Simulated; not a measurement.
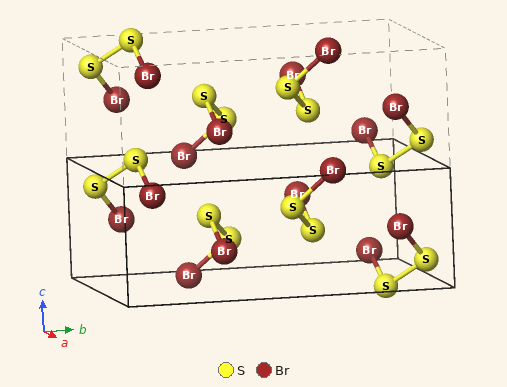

We look at a ball-and-stick model of the crystal slightly off an axis. The drawing covers 1×1×2 cells, and the solid lines enclose one conventional unit cell. Finite groups of bonded atoms are drawn whole.

Explain the picture.

The stoichiometry is SBr. Symmetry: P2_1/c (No. 14), primitive monoclinic lattice. The cell holds 16 atoms (8 S, 8 Br), Z = 8. About every S there is one S and one Br in a bent arrangement. Each Br is bonded to one S. The bonds build separate S2Br2 groups.

The structure comes from a structure as deposited in the Crystallography Open Database, with elements exchanged, so it need not be a known form of the compound. The cell was then strained or its atoms displaced on purpose. A calculation with the program used it as input.

At this level of theory the cell isn't at rest (force components up to 1.7 eV/Å), so its distances can differ from those at equilibrium, the more so the softer the solid.

Time and hardware: the PBE+D3(BJ) single point behind this (16 atoms in its input) needed 22 s (wall time) on 4 threads of Intel Xeon Platinum 8175M (Skylake/Cascade Lake), with a peak memory of 1.5 GiB. The host was shared, so the time is rough. The program was a development build.
